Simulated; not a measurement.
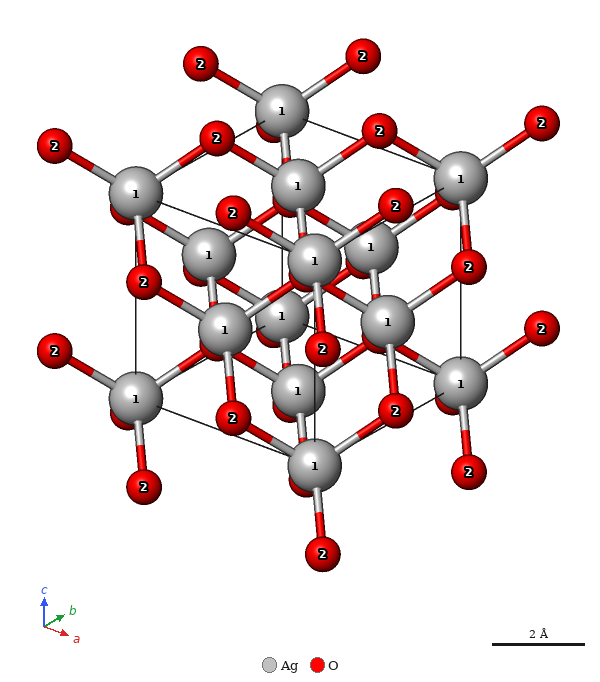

This is crystalline AgO (set up in F-43m). The picture is a ball-and-stick view of the conventional cell (4 times the calculation's cell), seen from a free direction. Lengths and directions refer to the drawn axes.

Theory: DFT PBE, scalar-relativistic, plane waves, PAW. (plane-wave cutoff 420 eV; k-point mesh 14 × 14 × 14; occupations gaussian; smearing width 0.1 eV; no spin polarisation)

The variant: All lengths are scaled by +1.0 % (volume +3.0 %), the atoms keeping their fractional coordinates. No relaxation follows.

Input
```yaml
crystal:
  lattice:
    - [0.0, 2.5479092676, 2.5479092676]
    - [2.5479092676, 0.0, 2.5479092676]
    - [2.5479092676, 2.5479092676, 0.0]
  atoms:
    - { symbol: Ag, position: [0.0, 0.0, 0.0] }
    - { symbol: O, position: [0.75, 0.75, 0.75] }
basis:
  ecutwfc: 420
kpoints:
  mp_grid: { grid: [14, 14, 14] }
hamiltonian:
  xc: pbe
scf:
  occupations: { method: gaussian, width: 0.1 }
output:
  forces: true
  stress: true
  eigenvalues: true
```

### What is the effect?

Near-neighbour distances before and after: Ag–O 2.185 → 2.207 Å. The space group stays F-43m (No. 216). The energy rises by 3.9 meV per atom. Pressure: 0.0 GPa before, −2.4 GPa after. All forces vanish by symmetry.

Wall-clock times with 2 atoms in the input: PBE single point, 5 s on one thread (processor not recorded); PBE cell relaxation, 8.4 s on 2 threads of Arm Neoverse V1. This isn't a like-for-like benchmark. Some hosts were shared, so the times are rough. The program was a development build.
